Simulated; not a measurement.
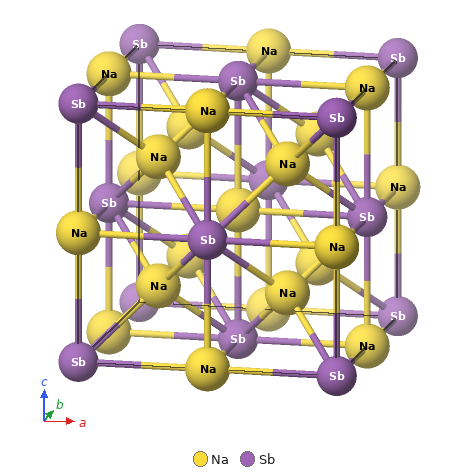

Drawn in the ball-and-stick manner and seen slightly off an axis. The edges of the conventional unit cell are marked.

Unit-cell dimensions: a = 7.689 Å, b = 7.689 Å, c = 7.689 Å, α = 90.00°, β = 90.00°, γ = 90.00°.

A stick is drawn for Na–Sb up to 3.96 Å (cut-off distances).

The composition is Na₃Sb.

**Lattice type?**

Face-centred cubic.

**Identify the space group.**

Fm-3m (No. 225), with Na on 8c, Na on 4b and Sb on 4a.

**Structure type?**

D0₃ (BiF₃ or Fe₃Al type).

**In how many dimensions do the bonds extend?**

The bonds build a three-dimensional framework.

Origin of the cell: a structure listed in the Materials Project, with elements exchanged, so it need not be a known form of the compound. The cell was then strained or its atoms displaced on purpose. A calculation with the program used it as input.

Run time: the PBEsol single point behind this (4 atoms in its input) took 11 s on one thread (processor not recorded). Launch command: `dft run input.yaml --threads 1 --pin off --max-ram 1331MiB --backend cpu --events-out ev --progress --plain --runs-dir out`. The program was a development build.
